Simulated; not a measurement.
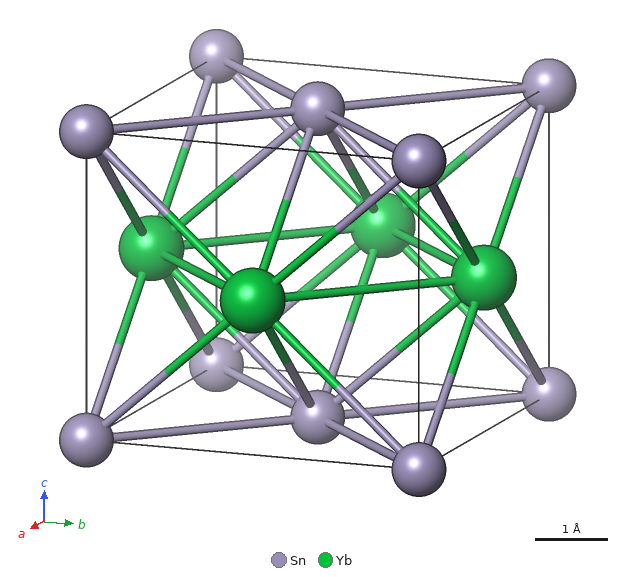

View slightly off an axis, drawn as a ball-and-stick model. Atoms at the boundary of the simulation cell (the box) are drawn once for each face, edge or corner they touch.

```yaml
crystal:
  lattice:
    - [4.97372, 0.00000, 0.00000]
    - [0.00000, 4.97372, 0.00000]
    - [0.00000, 0.00000, 4.41218]
  atoms:
    - { symbol: Sn, position: [0.00000, 0.00000, 0.00000] }
    - { symbol: Sn, position: [0.50000, 0.50000, 0.00000] }
    - { symbol: Yb, position: [0.00000, 0.50000, 0.50000] }
    - { symbol: Yb, position: [0.50000, 0.00000, 0.50000] }
```

Electronic-structure method: DFT, PAW plane waves, r2SCAN. Parameters: 500 eV cutoff, the zone sampled with 4×4×4 points, Gaussian smearing of 0.23 eV, no spin polarisation (a spin-restricted run, not always the ground state).

Question: What charge does Bader's analysis assign to each element?

Answer: Yb +1.26 e; Sn -1.26 e.

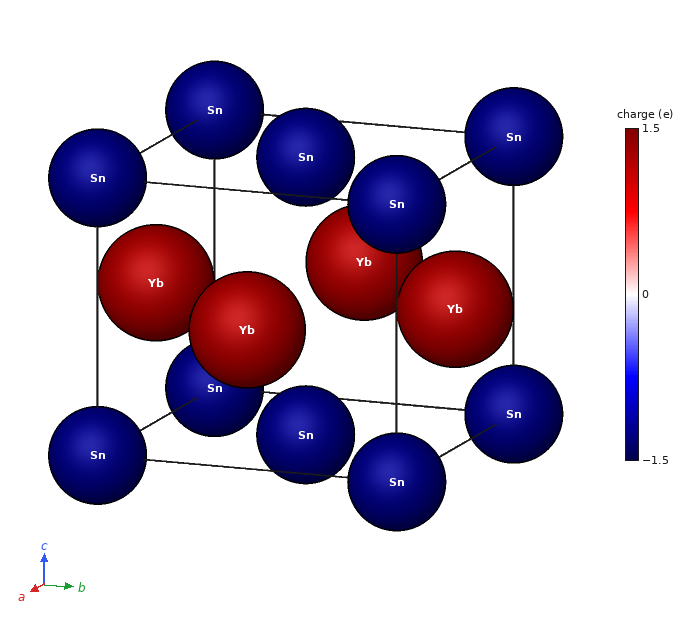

The atoms coloured by those charges.

The structure is a structure as deposited in the Crystallography Open Database, scaled to 100.8 % of the listed volume; no relaxation was done. It went into a calculation with the program.

Time and hardware: the run behind this (4 atoms in its input) needed 43 s of wall time on one thread (processor not recorded). The program was a development build.
